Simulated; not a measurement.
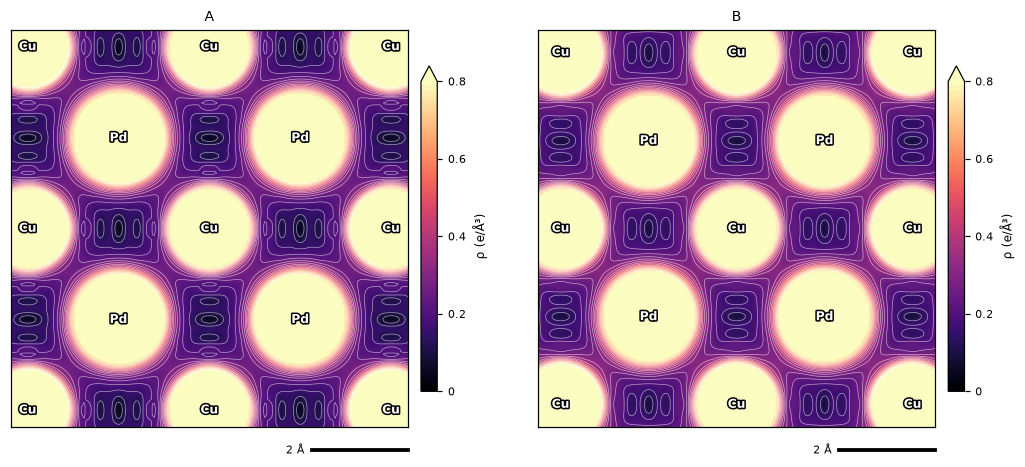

Cu3Pd. The valence charge density (pseudo) of two cells that differ in size, on the (100) plane of each (indices in the axes of the calculation cell), at one length scale and on one colour scale: A has 13.6 Å³ an atom and B 12.4.

Space group Pm-3m; computed without spin polarisation.

The calculation used an electronic-structure code, DFT r2SCAN, scalar-relativistic, plane waves, PAW.

**What changes from the larger cell to the smaller?**

From the larger cell to the smaller, the shortest Cu–Pd contact goes from 2.68 to 2.60 Å, and the density at its midpoint from 0.27 to 0.32 e/Å³; the pressure goes from −12 to 0.0 GPa.

Time and hardware: of two timed runs behind this (r2SCAN single point; inputs of 4 atoms), the shorter took 37 s of wall time and the longer 97 s, on one thread of Arm Neoverse V1. The hosts were shared, and the program was a development build.
